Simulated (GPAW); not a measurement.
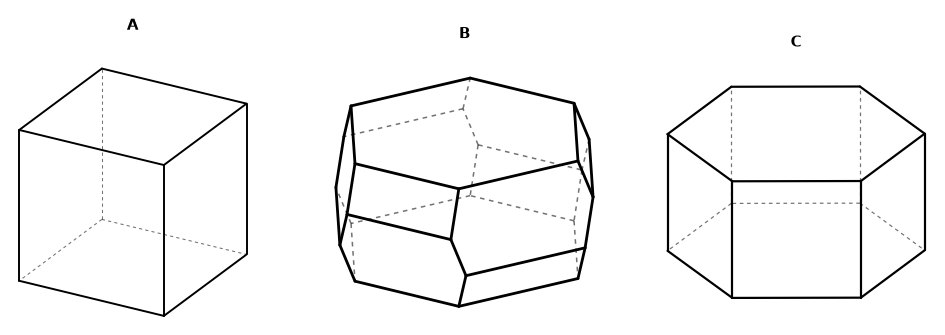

First Brillouin zones computed for the structures below (computed or model cells, partly hypothetical), each scaled to its frame and seen from the same direction (third Cartesian axis up).

### Match each zone to its crystal.
1. VO2, C2/m, No. 12, a = 5.02 Å, b = 3.07 Å, c = 5.05 Å, α = 90.00°, β = 107.92°, γ = 90.00°
2. MgO2, Pa-3, No. 205, a = 4.83 Å, b = 4.83 Å, c = 4.83 Å, α = 90.00°, β = 90.00°, γ = 90.00°
3. Tl2S, No. 164, P-3m1, a = 4.05 Å, b = 4.05 Å, c = 6.06 Å, α = 90.00°, β = 90.00°, γ = 120.00°

A is 2 (simple cubic, a parallelepiped); B is 1 (base-centred monoclinic, a truncated octahedron); C is 3 (primitive hexagonal, a hexagonal prism).

Time and hardware: 3 timed runs behind this (inputs of 3 to 12 atoms) needed 50 s to 4.6 min of wall time each, on one thread of Arm Neoverse V2 or Intel Xeon Platinum 8559C (Emerald Rapids). The hosts were shared with other jobs.
